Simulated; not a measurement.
Geometry relaxation, with input and output: GaN (part 2 of 2)

Continued. System: GaN (slab, 6 atoms in the cell). Method: DFT PBEsol, scalar-relativistic, plane waves, PAW, no spin polarisation; cutoff 420 eV, 9×9×1 k-mesh, Gaussian smearing of 0.05 eV. The structure derives from a Materials Project entry. The input holds or restrains some coordinates. It belongs to a series of runs on one base structure; here: clean slab, lower half held.

Geometry of the input (Å; fractional positions):
```
3.1807  0.0000  0.0000
-1.5904  2.7546  0.0000
0.0000  0.0000  22.8434
N  0.0000  0.0000  0.3721
Ga 0.3333  0.6667  0.4005
N  0.3333  0.6667  0.4858
Ga 0.6667  0.3333  0.5142
N  0.6667  0.3333  0.5995
Ga 0.0000  0.0000  0.6279
```

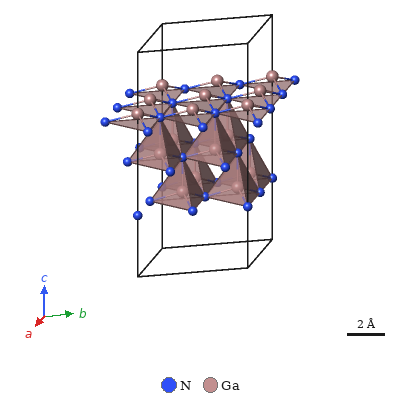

Fig. 1: The geometry at step 3 of the log (polyhedral view of the 2 × 2 repeat of the cell, with the vacuum cut short, seen slightly off an axis; polyhedra are completed across the faces of the cell).

The program's output, continued:
```
SCF iter   1: F=—  HF=-12365.075467 eV  |F-HF|=—  |Δ(HF+E_count)|=         —  Δρ=3.06e-4  dr2=6.94e-4  ethr=1.84e-4  p=0.202 e·Å  D=1.83e-1 V/Å  ΔV_dip=-4.17 eV  dr2_dipole=2.71e-4  V_vac-E_F(+/−)=3.61/7.78 eV  ⟨swp⟩=2.0  Hψ=637  notcnv=0  defer=17
efield: sawtooth ramp at fractional position 0.9800 (handed on by an earlier solve), width 0.0400; the density the first Hamiltonian is built on has a dipole p = 0.202 e·Å; the dipole correction subtracts the counter field D = 1.83e-1 V/Å, which shifts the + side's vacuum level by -4.17 eV against the − side's; the planar-averaged density in the ramp window peaks in size at 1.2e-5 e/Å³
preconditioner: auto → LDOS  [metal: Δε(μ)=0.042 eV  Ē_g=15.123 eV  σ=0.050 eV  W_gap=0.41  n_scr=14 (ndim 8)  ℏωp=19.3 eV  f_vac=0.604  D(μ)=6.19/eV (n_scr^D=46)  β→1.0]
SCF iter   2: F=—  HF=-12365.075411 eV  |F-HF|=—  |Δ(HF+E_count)|=   5.54e-5  Δρ=1.17e-4  dr2=1.30e-4  ethr=1.29e-6  p=0.202 e·Å  D=1.83e-1 V/Å  ΔV_dip=-4.17 eV  dr2_dipole=5.54e-5  V_vac-E_F(+/−)=3.61/7.78 eV  ⟨swp⟩=1.4  Hψ=499  notcnv=0  defer=17
SCF iter   3: F=—  HF=-12365.075437 eV  |F-HF|=—  |Δ(HF+E_count)|=   2.54e-5  Δρ=3.30e-5  dr2=4.22e-6  ethr=2.41e-7  p=0.202 e·Å  D=1.83e-1 V/Å  ΔV_dip=-4.17 eV  dr2_dipole=1.61e-6  V_vac-E_F(+/−)=3.60/7.78 eV  ⟨swp⟩=2.2  Hψ=514  notcnv=0  defer=17
SCF iter   4: F=—  HF=-12365.075384 eV  |F-HF|=—  |Δ(HF+E_count)|=   5.30e-5  Δρ=2.81e-5  dr2=3.45e-6  ethr=7.82e-9  p=0.202 e·Å  D=1.83e-1 V/Å  ΔV_dip=-4.17 eV  dr2_dipole=1.34e-6  V_vac-E_F(+/−)=3.60/7.78 eV  ⟨swp⟩=2.4  Hψ=740  notcnv=0  defer=17
SCF iter   5: F=—  HF=-12365.075383 eV  |F-HF|=—  |Δ(HF+E_count)|=   1.02e-6  Δρ=1.53e-5  dr2=8.83e-7  ethr=6.40e-9  p=0.202 e·Å  D=1.83e-1 V/Å  ΔV_dip=-4.17 eV  dr2_dipole=3.07e-7  V_vac-E_F(+/−)=3.60/7.77 eV  ⟨swp⟩=2.0  Hψ=439  notcnv=0  defer=17
SCF iter   6: F=—  HF=-12365.075384 eV  |F-HF|=—  |Δ(HF+E_count)|=   1.48e-6  Δρ=7.09e-6  dr2=1.29e-7  ethr=1.63e-9  p=0.202 e·Å  D=1.83e-1 V/Å  ΔV_dip=-4.17 eV  dr2_dipole=8.21e-9  V_vac-E_F(+/−)=3.60/7.77 eV  ⟨swp⟩=2.2  Hψ=458  notcnv=0  defer=17
SCF iter   7: F=-12365.075385 eV  HF=-12365.075385 eV  |F-HF|=8.01e-8  |Δ(HF+E_count)|=   4.66e-7  Δρ=3.90e-6  dr2=3.24e-8  ethr=1.85e-10  p=0.202 e·Å  D=1.83e-1 V/Å  ΔV_dip=-4.17 eV  dr2_dipole=2.39e-9  V_vac-E_F(+/−)=3.60/7.77 eV  ⟨swp⟩=17.0  Hψ=3618  notcnv=0
SCF 5 converged in 7 iterations: F = -12365.075385 eV  dr2 = 3.24e-8
relax step   5: F+E_penalty+E_count = -12365.07538488 eV  Δ(F+E_penalty+E_count) = -6.950e-5 eV  max|allowed force component| = 1.654e-2 eV/Å  Δτ_max = 0.0048 Å  (7 SCF iters, accepted)
```

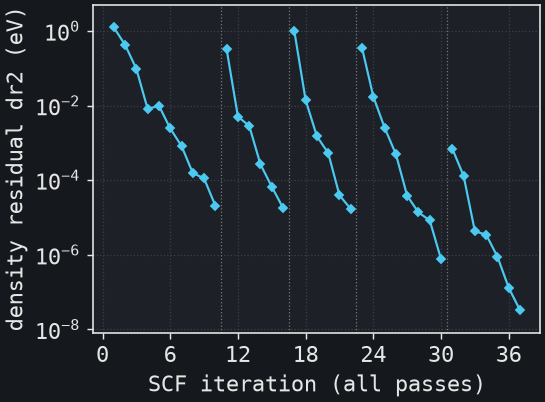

Fig. 2: Convergence of the self-consistent field: density residual dr2 against the SCF iteration. The dotted lines part the SCF passes of the relaxation: geometry steps, rejected trials and re-solves on a re-selected basis. The 5 passes take 6 to 10 iterations each, 37 in all.

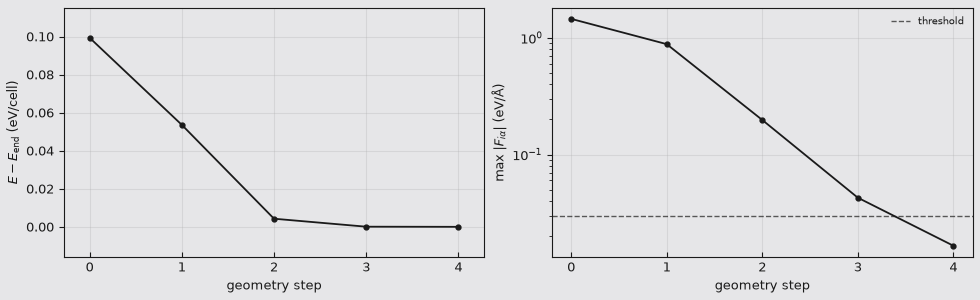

Fig. 3: Progress of the restrained relaxation, step by step (the first geometry is step 0 here and step 1 in the log).

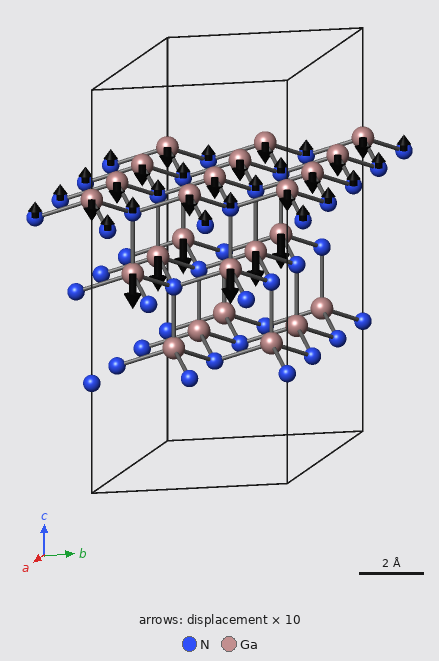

Fig. 4: The starting structure with the displacements as black arrows, magnified 10 times (ball-and-stick view of the 3 × 2 repeat of the cell, with the vacuum cut short, with bonded neighbours outside it, seen slightly off an axis). The atom that moves furthest is Ga4 (0.11 Å). By element the largest moves are Ga 0.11 Å, N 0.05 Å. The cell doesn't change. Among the contacts that change: Ga4–N5 1.948 → 2.112 Å, N3–Ga4 1.948 → 1.913 Å. Among the angles that change: Ga6–N5–Ga6 109.5° → 112.6°, N5–Ga6–N5 109.5° → 112.6°, Ga2–N3–Ga4 109.5° → 106.3°. After 4 geometry steps the energy has fallen by 99.4 meV per cell of the calculation. The largest force component left free by the constraints goes from 1.5 to 0.017 eV/Å. (Atoms are counted from 1 in the order of the input.)

```
WARN: The output density's exchange-correlation potential varies sharply where the density is thin. Do not read a vacuum level from v_tot or v_xc, or from such a field of the output density. On a cell that repeats whose density bears no net charge and no dipole along the vacuum's axis use v_es (v_loc + v_h of the components); under efield.dipole_correction with no amplitude use v_es + v_field, which holds any external_charges[].barrier, or the levels of the report's work_function block, which leave it out; under a non-zero efield.amplitude the vacuum is tilted and has no level; on a cell that repeats and bears such a dipole with no correction it is tilted too, and efield.dipole_correction with no amplitude gives each side of its ramp a level where efield: is served; in a cell that repeats whose density bears a net charge (total_charge, or a fill off its count) it is curved and has none; of a slab under crystal.periodic whose density bears no net charge use v_es, which has a level on each side, short of where the two are joined; of another it falls or rises all the way out and has none; of a slab beside external_charges read slab_vacuum_level instead, which it has where they leave it neutral. The grid or the basis barely resolves most such structure, and the values can differ between equally converged runs; as a rule a tighter scf.convergence.dr2_threshold does not remove it. Where the density itself ripples (under the LDA too) a higher basis.ecutwfc lessens it. The files hold the spikes' plane waves up to the density's cutoff. Files: v_tot_of_output_density and the like, and their columns of v_z.tsv (output.write_potential); v_xc_of_output_density and the like, and their columns of v_comp_z.tsv (output.write_potential_components). Measured: with its Gaussian average of σ = 0.25 Å subtracted twice, the exchange-correlation potential is over 0.1 eV at 45 of the grid points where the equally averaged density (valence and model cores) is under 1e-3 e/Å³, and 0.378 eV at the most among them, at an averaged density of 4.9e-7 e/Å³. The input density's (outcome.potential() and, of a run that writes arrays, v_tot and v_xc) is over 0.1 eV, so measured, at 938 points of its own thin density, 0.438 eV at the most. See output.write_potential in the manual, Limitations
SCF converged after 7 iterations
Free energy (F): -12365.075385 eV
Harris-Foulkes:  -12365.075385 eV  (|F-HF|=8.01e-8)
Internal energy: -12365.067744 eV  (E = F + TS)
E sigma→0 (E₀):  -12365.071565 eV
Entropy (-TS):   -0.007641 eV (-1.273 meV/atom)
Fermi energy:    -0.042890 eV
Dipole field:    D = 0.182700 V/Å  (p = 0.202079 e·Å, saw-weighted, corrected)
Work function:   Φ+ = 3.6021 eV   Φ− = 7.7756 eV
Levels:          The Fermi level and band energies are counted from a zero that moves with the ramp; work functions are not
--- Per-component energies (eV) ---
  E_band       = -604.499084
  E_kinetic    = 734.464124
  E_local      = -57838.062134  (includes V_loc(G=0)·N_el)
  E_nonlocal   = 1424.834430
  E_hartree    = 28389.261481
  E_xc         = -381.029440
  E_vxc        = -398.597575  (∫ρ·V_xc dr)
  E_paw        = -6223.733756  (= ΣΔE_a)
  E_vpaw       = -1304.670879  (= ΣTr[D̂ρ^β])
  E_aug_tail   = 0.000070  (compensation charges beyond the density's cutoff)
  E_efield     = 0.018460  (sawtooth field / dipole correction)
  E_vefield    = -1.004208  (∫n·V_field dr)
  E_ewald      = 21526.505791
  E_core_change = 2.673230  (= ΣΔE_core)
  E_smearing   = -0.007641  (= −TS)
  E_closure    = -0.000000  (closes the sum)
  Σ components = -12365.075385   (vs F -12365.075385, Δ=0.00e0)
--- Forces (eV/Å), atoms counted from 1 ---
  atom   1  N      0.00000000    -0.00000000     1.74991770
  atom   2  Ga    -0.00000000     0.00000000    -3.17584450
  atom   3  N      0.00000000    -0.00000000     1.42077284
  atom   4  Ga     0.00000000     0.00000000     0.01654294
  atom   5  N     -0.00000000    -0.00000000     0.00308655
  atom   6  Ga     0.00000000     0.00000000    -0.01452625
  max |Σ_I F_I| component: 5.07e-5 eV/Å
--- Band table (eV; the first three rows and the last of 12) ---
  k-point 0: bands = ["-18.0069", "-17.1700", "-16.0886", "-16.0886", "-15.8601", "-15.8601", "-15.7266", "-15.1937", "-15.1937", "-14.9305", "-14.9305", "-14.7429", "-14.3929", "-13.2307", "-13.2307", "-12.9971", "-12.9971", "-12.4169", "-7.7307", "-5.0460", "-3.0899", "-3.0899", "-2.1682", "-2.1682", "-1.7193", "-0.1663", "0.3652", "0.3652", "1.8058", "2.3131", "3.6203", "4.3793", "5.1051"]
  k-point 1: bands = ["-17.9185", "-17.0909", "-16.0913", "-16.0678", "-15.8755", "-15.8565", "-15.6570", "-15.1835", "-15.1704", "-14.9551", "-14.9294", "-14.6438", "-14.3503", "-13.2214", "-13.2098", "-13.0127", "-12.9967", "-12.3203", "-7.5764", "-5.0820", "-3.8491", "-3.3106", "-3.1557", "-2.3665", "-1.1802", "-0.4591", "-0.0896", "0.1810", "2.2357", "2.9270", "3.8662", "4.9328", "5.2543"]
  k-point 2: bands = ["-17.7188", "-16.9069", "-16.0758", "-16.0229", "-15.9016", "-15.8381", "-15.4649", "-15.1164", "-15.1162", "-14.9809", "-14.9198", "-14.4008", "-14.2616", "-13.1633", "-13.1617", "-13.0375", "-12.9895", "-12.0321", "-7.2263", "-6.0184", "-4.7517", "-4.3089", "-3.8217", "-2.8340", "-1.9677", "-0.5926", "-0.2552", "-0.0469", "2.8361", "3.7748", "4.3387", "5.3443", "5.6012"]
  k-point 11: bands = ["-17.4169", "-16.6005", "-16.0187", "-15.9685", "-15.9162", "-15.8056", "-15.1225", "-15.1004", "-14.9992", "-14.9132", "-14.1723", "-13.8063", "-13.6718", "-13.1699", "-13.0606", "-12.9925", "-12.4977", "-10.7796", "-8.4290", "-7.7057", "-6.8699", "-5.8341", "-5.4950", "-4.4707", "-3.0859", "-2.8323", "-0.0767", "0.8038", "4.1044", "4.4672", "4.6363", "6.0608", "6.7425"]
--- Relaxed structure (5 steps of the walk, 5 accepted, 0 SCFs on fresh bases) ---
  F+E_penalty+E_count = -12365.07538488 eV   max|allowed force component| = 1.654e-2 eV/Å
  atoms:
    - { symbol: N, position: [0.0, 0.0, 0.3720991745000001] }
    - { symbol: Ga, position: [0.3333333333333333, 0.6666666666666666, 0.4005215802000001] }
    - { symbol: N, position: [0.3333333333333333, 0.6666666666666666, 0.48578879720000007] }
    - { symbol: Ga, position: [0.6666666666666666, 0.3333333333333333, 0.5092970221817772] }
    - { symbol: N, position: [0.6666666666666666, 0.3333333333333333, 0.6017390302116064] }
    - { symbol: Ga, position: [-2.3935876429090656e-18, -7.457820114305938e-34, 0.6248988609534654] }
```

Trajectory as extended XYZ (Å, eV, eV/Å), 5 frames, from step=1 to step=5:
```
6
Lattice="3.1807 0.0000 0.0000 -1.5904 2.7546 0.0000 0.0000 0.0000 22.8434" Properties=species:S:1:pos:R:3:forces:R:3 step=1 energy=-12364.97601
N     0.0000    0.0000    8.5000    0.0000   0.0000   1.6600
Ga    0.0000    1.8364    9.1493    0.0000   0.0000  -2.5105
N     0.0000    1.8364   11.0971    0.0000   0.0000   1.5110
Ga    1.5904    0.9182   11.7463    0.0000   0.0000  -1.4549
N     1.5904    0.9182   13.6941    0.0000   0.0000   1.0230
Ga    0.0000    0.0000   14.3434    0.0000   0.0000  -0.2290
6
Lattice="3.1807 0.0000 0.0000 -1.5904 2.7546 0.0000 0.0000 0.0000 22.8434" Properties=species:S:1:pos:R:3:forces:R:3 step=2 energy=-12365.02178
N     0.0000    0.0000    8.5000    0.0000   0.0000   1.6770
Ga    0.0000    1.8364    9.1493    0.0000   0.0000  -2.6912
N     0.0000    1.8364   11.0971    0.0000   0.0000   1.3324
Ga    1.5904    0.9182   11.7042    0.0000   0.0000  -0.8833
N     1.5904    0.9182   13.6837    0.0000   0.0000   0.8127
Ga    0.0000    0.0000   14.3169    0.0000   0.0000  -0.2492
6
Lattice="3.1807 0.0000 0.0000 -1.5904 2.7546 0.0000 0.0000 0.0000 22.8434" Properties=species:S:1:pos:R:3:forces:R:3 step=3 energy=-12365.07112
N     0.0000    0.0000    8.5000    0.0000   0.0000   1.7225
Ga    0.0000    1.8364    9.1493    0.0000   0.0000  -3.0259
N     0.0000    1.8364   11.0971    0.0000   0.0000   1.3735
Ga    1.5904    0.9182   11.6540    0.0000   0.0000  -0.1798
N     1.5904    0.9182   13.7238    0.0000   0.0000   0.1979
Ga    0.0000    0.0000   14.2871    0.0000   0.0000  -0.0875
6
Lattice="3.1807 0.0000 0.0000 -1.5904 2.7546 0.0000 0.0000 0.0000 22.8434" Properties=species:S:1:pos:R:3:forces:R:3 step=4 energy=-12365.07532
N     0.0000    0.0000    8.5000    0.0000   0.0000   1.7487
Ga    0.0000    1.8364    9.1493    0.0000   0.0000  -3.1613
N     0.0000    1.8364   11.0971    0.0000   0.0000   1.4449
Ga    1.5904    0.9182   11.6389    0.0000   0.0000  -0.0427
N     1.5904    0.9182   13.7469    0.0000   0.0000  -0.0081
Ga    0.0000    0.0000   14.2731    0.0000   0.0000   0.0186
6
Lattice="3.1807 0.0000 0.0000 -1.5904 2.7546 0.0000 0.0000 0.0000 22.8434" Properties=species:S:1:pos:R:3:forces:R:3 step=5 energy=-12365.07539
N     0.0000    0.0000    8.5000    0.0000   0.0000   1.7499
Ga    0.0000    1.8364    9.1493    0.0000   0.0000  -3.1758
N     0.0000    1.8364   11.0971    0.0000   0.0000   1.4208
Ga    1.5904    0.9182   11.6341    0.0000   0.0000   0.0165
N     1.5904    0.9182   13.7457    0.0000   0.0000   0.0031
Ga    0.0000    0.0000   14.2748    0.0000   0.0000  -0.0145
```

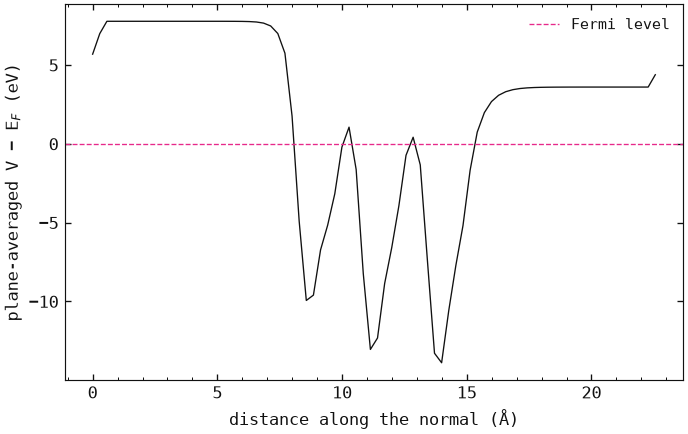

Fig. 5: Plane average of the electrostatic potential energy of an electron across the cell, from the Fermi level. The vacuum level lies 3.60 eV above the Fermi level on the upper side and 7.78 eV on the lower.

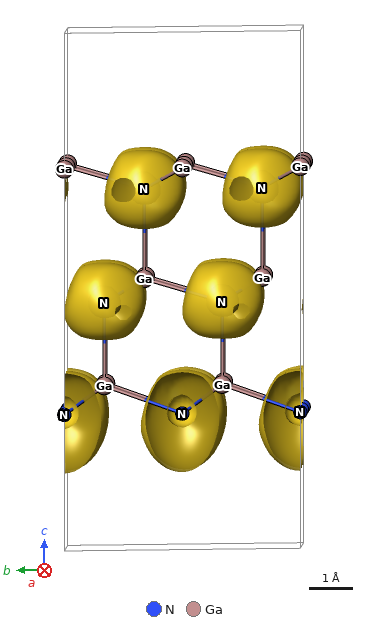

Fig. 6: Isosurface of the electron localisation function at 0.6 (yellow), seen at an oblique angle. Only the valence region is drawn (cores and ρ < 0.01 e/Å³ removed). Sticks mark near contacts. Profiles from the grid: Ga–N (1.91 Å): the ELF is about 0.50 at the midpoint. Ga–N (2.11 Å): the ELF is about 0.35 at the midpoint; no shared pair; the contact is polar. The plotted fields are those of the smooth pseudo-waves, so they aren't physical inside the PAW spheres.

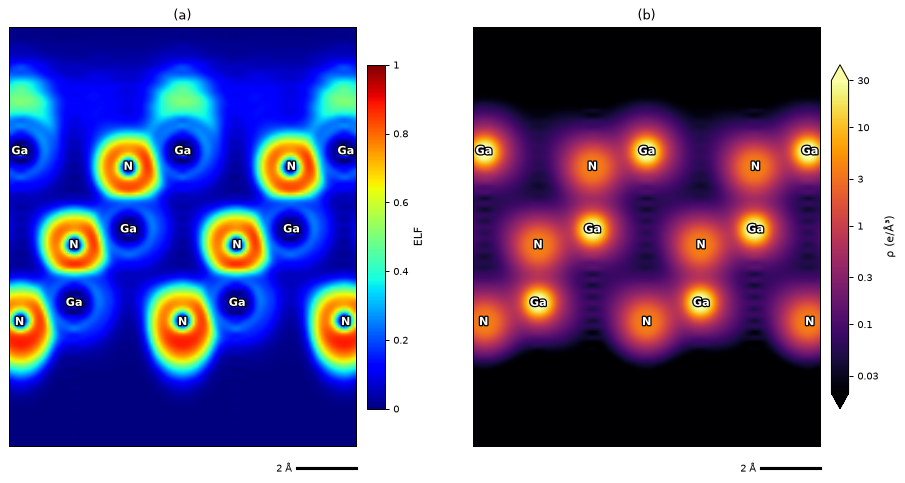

Fig. 7: (a) ELF; (b) valence pseudo-density on the (110) plane of the calculation cell, a cut from vacuum to vacuum. The section cuts through N and Ga sites. Ga–N (1.91 Å): ρ is about 0.8 e/Å³ halfway; the ELF is about 0.50 at the midpoint. Ga–N (2.11 Å): ρ at the midpoint is about 0.49 e/Å³; the ELF is about 0.35 at the midpoint; a polar contact without a shared pair, in a metal. The density dies away to nearly zero in the vacuum.

Results in brief:

| quantity | value |
| --- | --- |
| outcome | converged under the restraints of the input |
| electrons treated | 54 |
| free energy | −12365.0754 eV |
| work function, top face | 3.60 eV |
| work function, bottom face | 7.78 eV |
| Fermi energy | −0.043 eV |
| gap on the k-point mesh | none (metallic) |
| final volume | 200.14 Å³ |
| work function (upper face) | 3.60 eV |
| largest force (length of the vector) at the end, held atoms and coordinates included | 3.176 eV/Å |
| wall time | 49 s (CPU time 92 s) |
| peak memory | 0.48 GiB |

The program warns: the exchange-correlation potential is rough where the density is thin.
